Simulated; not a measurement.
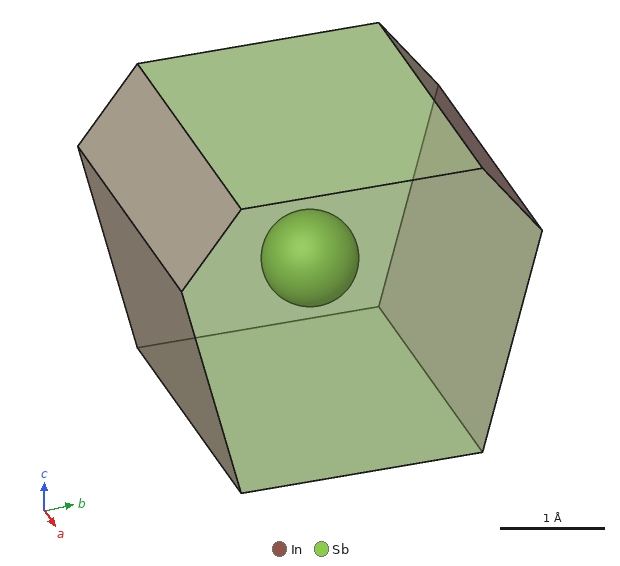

Voronoi cell (the region closer to this atom than to any other), computed from the atomic positions without radii. Central atom: Sb (1b) in InSb; faces take the colour of the neighbour behind them. Geometry: the structure of a calculation's input, shown in its standard cell.

InSb, space group Pmm2 (No. 25), a = 3.041 Å, b = 6.147 Å, c = 3.139 Å, α = 90.00°, β = 90.00°, γ = 90.00°

```
site  Wyckoff       x       y       z
  In       1a  0.0000  0.0000  0.9975
  Sb       1b  0.0000  0.5000  0.2525
```

### How many faces does the cell have, and of which kinds?

8 faces, index ⟨0,6,0,2⟩: topologically a hexagonal prism.

### Which neighbours share a face with the central atom?

4 Sb (63 % of the solid angle) and 4 In (37 % of the solid angle).

### What is the volume of this Voronoi cell?

29.3 Å³, equal to the mean volume per atom.

The LDA single point behind this (2 atoms in its input) needed 73 s of wall time on one thread (processor not recorded). The program was a development build.
